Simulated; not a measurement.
## Two runs on TiAl3

System: TiAl3 (4 atoms in the cell).
Method of the first run: DFT PBE, scalar-relativistic, plane waves, PAW, no spin polarisation.

The structure derives from a Materials Project entry. Text and figures count atoms from 1; the logs count them from 0 in places.

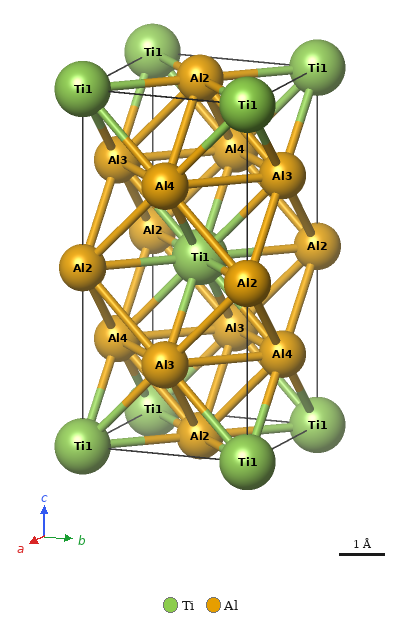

**Figure 1.** The structure (ball-and-stick view of the cell 2 times as large as that of the calculation, set on its symmetry axes, seen slightly off an axis; atoms are numbered from 1 in the order of the input). Near neighbours in the crystal (not all of them lie inside the picture): Ti has 12 Al at 2.86 to 2.89 Å; Al has 8 Al at 2.86 to 2.89 Å and 4 Ti at 2.86 to 2.89 Å.

**Input, the first run**
```yaml
crystal:
  lattice:
    - [-2.0202883011, 2.0202883011, 4.1399632114]
    - [2.0202883011, -2.0202883011, 4.1399632114]
    - [2.0202883011, 2.0202883011, -4.1399632114]
  atoms:
    - { symbol: Ti, position: [0.0, 0.0, 0.0] }
    - { symbol: Al, position: [0.5, 0.5, 0.0] }
    - { symbol: Al, position: [0.75, 0.25, 0.5] }
    - { symbol: Al, position: [0.25, 0.75, 0.5] }
basis:
  ecutwfc: 420
kpoints:
  mp_grid: { grid: [16, 16, 16] }
hamiltonian:
  xc: pbe
scf:
  occupations: { method: gaussian, width: 0.1 }
output:
  forces: true
  stress: true
  eigenvalues: true
```

Hardware: 1 thread of an x86-64 CPU, shared host.

**Output, shortened to warnings, some set-up lines, iterations and results (the first run)**
```
Basis set: ecut = 420 eV, 1345 PW (Γ), exchange–correlation on 72×72×72 points (8 copies of the dense FFT grid, shifted against one another)
Symmetry: 16 space group operations
k-points: 349 of 4096
Initial density: superposition of atomic densities (neutral atoms: chi_scale 0, normalization atom), corrected by the library's trained network
[...]
SCF iter   1: F=—  HF=-4113.527621 eV  |F-HF|=—  |Δ(HF+E_count)|=         —  Δρ=3.31e-3  dr2=7.98e-3  ethr=1.77e-3  ⟨swp⟩=5.5  Hψ=30101  notcnv=0
SCF iter   2: F=—  HF=-4113.526536 eV  |F-HF|=—  |Δ(HF+E_count)|=   1.09e-3  Δρ=1.63e-3  dr2=1.87e-3  ethr=3.80e-5  ⟨swp⟩=1.0  Hψ=8027  notcnv=0
SCF iter   3: F=—  HF=-4113.526345 eV  |F-HF|=—  |Δ(HF+E_count)|=   1.91e-4  Δρ=3.24e-4  dr2=8.10e-5  ethr=8.92e-6  ⟨swp⟩=2.2  Hψ=6245  notcnv=0
SCF iter   4: F=—  HF=-4113.526350 eV  |F-HF|=—  |Δ(HF+E_count)|=   5.05e-6  Δρ=3.78e-5  dr2=1.19e-6  ethr=3.86e-7  ⟨swp⟩=2.5  Hψ=7464  notcnv=0
SCF iter   5: F=-4113.526350 eV  HF=-4113.526350 eV  |F-HF|=3.00e-9  |Δ(HF+E_count)|=   1.47e-7  Δρ=9.14e-6  dr2=4.12e-8  ethr=5.65e-9  ⟨swp⟩=2.4  Hψ=7504  notcnv=0
SCF iter   6: F=-4113.526350 eV  HF=-4113.526350 eV  |F-HF|=7.17e-10  |Δ(HF+E_count)|=   7.20e-9  Δρ=1.51e-6  dr2=1.67e-9  ethr=1.96e-10  ⟨swp⟩=2.3  Hψ=16353  notcnv=0
SCF 1 converged in 6 iterations: F = -4113.526350 eV  dr2 = 1.67e-9
SCF converged after 6 iterations
Free energy (F): -4113.526350 eV
Harris-Foulkes:  -4113.526350 eV  (|F-HF|=7.17e-10)
Internal energy: -4113.514273 eV  (E = F + TS)
E sigma→0 (E₀):  -4113.520312 eV
Entropy (-TS):   -0.012077 eV (-3.019 meV/atom)
Fermi energy:    8.886962 eV
--- Per-component energies (eV) ---
  E_band       = -167.971315
  E_kinetic    = 339.159100
  E_local      = -1217.538810  (includes V_loc(G=0)·N_el)
  E_nonlocal   = 39.488704
  E_hartree    = 530.723567
  E_xc         = -216.153180
  E_vxc        = -208.159895  (∫ρ·V_xc dr)
  E_paw        = -2450.037394  (= ΣΔE_a)
  E_vpaw       = -182.366311  (= ΣTr[D̂ρ^β])
  E_aug_tail   = 0.000115  (compensation charges beyond the density's cutoff)
  E_ewald      = -1139.156373
  E_smearing   = -0.012077  (= −TS)
  E_closure    = 0.000000  (closes the sum)
  Σ components = -4113.526350   (vs F -4113.526350, Δ=0.00e0)
--- Forces (eV/Å), atoms counted from 1 ---
  atom   1  Ti     0.00000000     0.00000000     0.00000000
  atom   2  Al     0.00000000    -0.00000000    -0.00000000
  atom   3  Al     0.00000000    -0.00000000     0.00000000
  atom   4  Al     0.00000000    -0.00000000     0.00000000
  max |Σ_I F_I| component: 6.94e-18 eV/Å
--- Stress (GPa, compression-positive) ---
       -9.444421       0.000000       0.000000
        0.000000      -9.444421       0.000000
       -0.000000      -0.000000       3.191731
  P = ⅓ Tr σ = -5.2324 GPa (-52.324 kbar)
```

For the second run the input was changed thus:
```diff
-    - [-2.0202883011, 2.0202883011, 4.1399632114]
-    - [2.0202883011, -2.0202883011, 4.1399632114]
-    - [2.0202883011, 2.0202883011, -4.1399632114]
+    - [-1.9111067713, 1.9111067713, 4.2806687947]
+    - [1.9111067713, -1.9111067713, 4.2806687947]
+    - [1.9111067713, 1.9111067713, -4.2806687947]
-    - { symbol: Ti, position: [0.0, 0.0, 0.0] }
+    - { symbol: Ti, position: [-0.0338203129, 0.0838732683, 0.0678585843] }
-  mp_grid: { grid: [16, 16, 16] }
+  mp_grid: { grid: [14, 14, 14] }
```

What does this change do to the results?

With the same functional and potentials, the second run lies 125.6 meV per atom higher (other lines of the input change too). The pressure goes from −5.23 to 6.48 GPa. The largest force goes from 0.000 to 4.012 eV/Å. The volume per atom goes from 16.90 to 15.63 Å³. The number of SCF iterations is the same. The irreducible k-points go from 349 to 1376. The plane waves at Γ go from 1345 to 1203.

**Output, shortened to warnings, some set-up lines, iterations and results (the second run)**
```
Basis set: ecut = 420 eV, 1203 PW (Γ), exchange–correlation on 72×72×72 points (8 copies of the dense FFT grid, shifted against one another)
Symmetry: 1 space group operations
k-points: 1376 of 2744 (time reversal used)
Initial density: superposition of atomic densities (neutral atoms: chi_scale 0, normalization atom), corrected by the library's trained network
[...]
SCF iter   1: F=—  HF=-4113.026236 eV  |F-HF|=—  |Δ(HF+E_count)|=         —  Δρ=4.11e-3  dr2=1.65e-2  ethr=1.77e-3  ⟨swp⟩=5.5  Hψ=120307  notcnv=0
SCF iter   2: F=—  HF=-4113.024317 eV  |F-HF|=—  |Δ(HF+E_count)|=   1.92e-3  Δρ=1.91e-3  dr2=3.46e-3  ethr=7.87e-5  ⟨swp⟩=1.0  Hψ=31648  notcnv=0
SCF iter   3: F=—  HF=-4113.023872 eV  |F-HF|=—  |Δ(HF+E_count)|=   4.45e-4  Δρ=3.63e-4  dr2=8.08e-5  ethr=1.65e-5  ⟨swp⟩=2.0  Hψ=23576  notcnv=0
SCF iter   4: F=—  HF=-4113.023873 eV  |F-HF|=—  |Δ(HF+E_count)|=   4.73e-7  Δρ=5.41e-5  dr2=2.16e-6  ethr=3.85e-7  ⟨swp⟩=2.5  Hψ=29376  notcnv=0
SCF iter   5: F=-4113.023873 eV  HF=-4113.023873 eV  |F-HF|=3.40e-8  |Δ(HF+E_count)|=   3.27e-7  Δρ=1.10e-5  dr2=7.77e-8  ethr=1.03e-8  ⟨swp⟩=2.6  Hψ=29238  notcnv=0
SCF iter   6: F=-4113.023873 eV  HF=-4113.023873 eV  |F-HF|=2.83e-9  |Δ(HF+E_count)|=   1.32e-8  Δρ=2.37e-6  dr2=4.18e-9  ethr=3.70e-10  ⟨swp⟩=2.4  Hψ=75639  notcnv=0
SCF 1 converged in 6 iterations: F = -4113.023873 eV  dr2 = 4.18e-9
SCF converged after 6 iterations
Free energy (F): -4113.023873 eV
Harris-Foulkes:  -4113.023873 eV  (|F-HF|=2.83e-9)
Internal energy: -4113.014825 eV  (E = F + TS)
E sigma→0 (E₀):  -4113.019349 eV
Entropy (-TS):   -0.009047 eV (-2.262 meV/atom)
Fermi energy:    9.692296 eV
--- Per-component energies (eV) ---
  E_band       = -149.499278
  E_kinetic    = 346.217879
  E_local      = -1202.498675  (includes V_loc(G=0)·N_el)
  E_nonlocal   = 41.400446
  E_hartree    = 530.470708
  E_xc         = -218.777890
  E_vxc        = -211.573373  (∫ρ·V_xc dr)
  E_paw        = -2451.357703  (= ΣΔE_a)
  E_vpaw       = -183.985474  (= ΣTr[D̂ρ^β])
  E_aug_tail   = 0.000113  (compensation charges beyond the density's cutoff)
  E_ewald      = -1158.469704
  E_smearing   = -0.009047  (= −TS)
  E_closure    = 0.000000  (closes the sum)
  Σ components = -4113.023873   (vs F -4113.023873, Δ=0.00e0)
--- Forces (eV/Å), atoms counted from 1 ---
  atom   1  Ti    -3.76440026     1.21655103     0.66652312
  atom   2  Al     2.36697912    -0.89410182     0.07388717
  atom   3  Al     0.82407589    -0.12666334    -0.62103680
  atom   4  Al     0.57334939    -0.19578507    -0.11937295
  max |Σ_I F_I| component: 4.13e-6 eV/Å
--- Stress (GPa, compression-positive) ---
        6.301785      -2.452848      -0.760123
       -2.452848       8.408565       0.104720
       -0.760123       0.104720       4.744566
  P = ⅓ Tr σ = 6.4850 GPa (64.850 kbar)
```

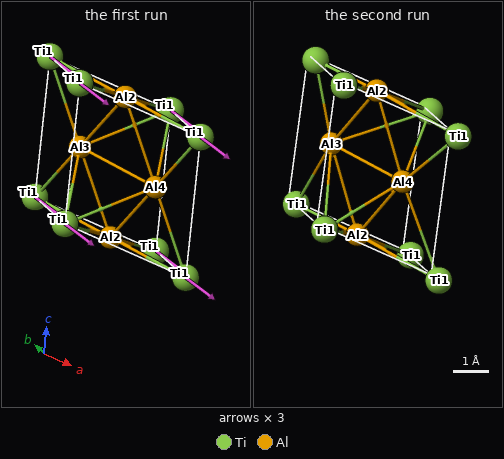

**Figure 2.** The two input geometries at one scale (ball-and-stick view of the reduced cell, seen slightly off an axis). The pink arrows on the first give the shifts of the atoms relative to the cell, magnified 3 times. Ti1 moves most relative to the cell: 0.38 Å. Al stays in place. The volume changes by −7.5 %, with a = b 4.041 → 3.822 Å (−5.4 %), c 5.030 → 5.062 Å (+0.6 %), α 113.7° → 112.2°, β 113.7° → 112.2°. Among the contacts that change: Ti1–Al2 2.857 → 2.393 Å, Ti1–Al3 2.892 → 2.587 Å, Ti1–Al4 2.892 → 3.171 Å, Al3–Al4 2.857 → 2.703 Å.

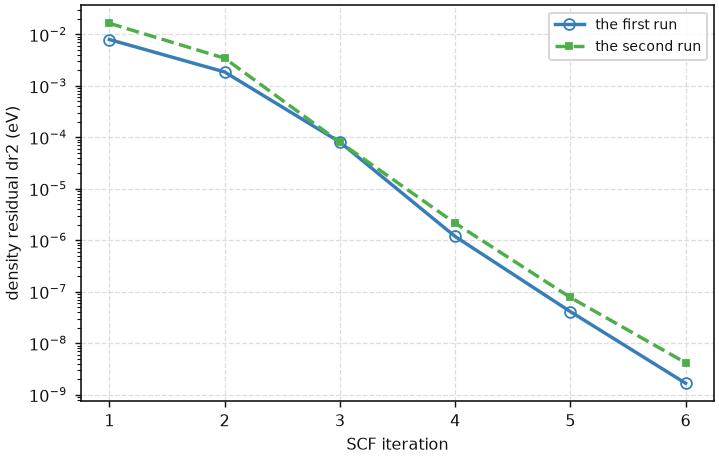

**Figure 3.** Convergence of the two runs: density residual dr2 against the SCF iteration. The first run takes 6 iterations in all, and the second run takes 6.

**The two runs side by side**

| quantity | the first run | the second run |
| --- | --- | --- |
| outcome | converged | converged |
| free energy per atom (eV) | −1028.3816 | −1028.2560 |
| energy per atom, smearing taken to zero (eV) | −1028.3801 | −1028.2548 |
| gap on the mesh (eV) | 0.00 | 0.00 |
| pressure (GPa) | −5.23 | 6.48 |
| volume per atom (Å³) | 16.90 | 15.63 |
| largest force (eV/Å) | 0.000 | 4.012 |
| SCF iterations | 6 | 6 |
| irreducible k-points | 349 | 1376 |
| plane waves at Γ | 1345 | 1203 |
| wall time (shared host) | 12 s | 51 s |

For the second run: The cell is under a pressure of 6.5 GPa at this level, so it is not at its volume of zero pressure.
